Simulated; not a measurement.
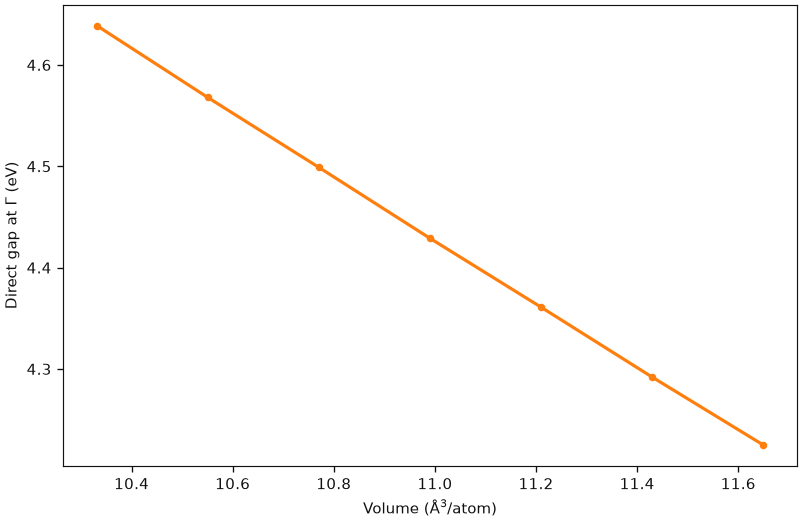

Direct gap at Γ.

System: fluorite-type ZrO2, space group Fm-3m, 3 atoms in the primitive cell. The cell is scaled uniformly. r2SCAN, all-electron LAPW, no spin polarisation, no spin-orbit coupling, 9×9×9 k mesh.

Question: How does this gap move from 10.33 Å³/atom to 11.65 Å³/atom?

Answer: Γ falls by 0.42 eV.

Question: What is the deformation potential dE/d ln V?

Answer: A straight line against ln V has a slope of −3.4 eV at Γ.

The values:
| volume | Γ (eV) | pressure (GPa) |
| --- | --- | --- |
| 10.33 Å³/atom | 4.64 | 17.8 |
| 10.55 Å³/atom | 4.57 | 11.1 |
| 10.77 Å³/atom | 4.50 | 5.1 |
| 10.99 Å³/atom | 4.43 | −0.2 |
| 11.21 Å³/atom | 4.36 | −5.1 |
| 11.43 Å³/atom | 4.29 | −9.5 |
| 11.65 Å³/atom | 4.22 | −13.5 |

The smallest gap over all k points computed is 4.13, 4.06, 4.00, 3.93, 3.87, 3.81 and 3.75 eV in turn; it lies up to 0.51 eV under the lowest value plotted. LDA, GGA and most meta-GGA functionals understate gaps. The usual form of ZrO2 is monoclinic (baddeleyite). A mesh with an odd division misses points of the zone boundary, where a smaller gap can lie.

Cost: 7 timed runs behind this (r2SCAN single point; inputs of 3 atoms) needed 9 to 10 s of wall time each (median 9.6 s), on 2 threads of Intel Xeon Platinum 8375C (Ice Lake). The hosts were shared, so the times are rough. The program was a development build.
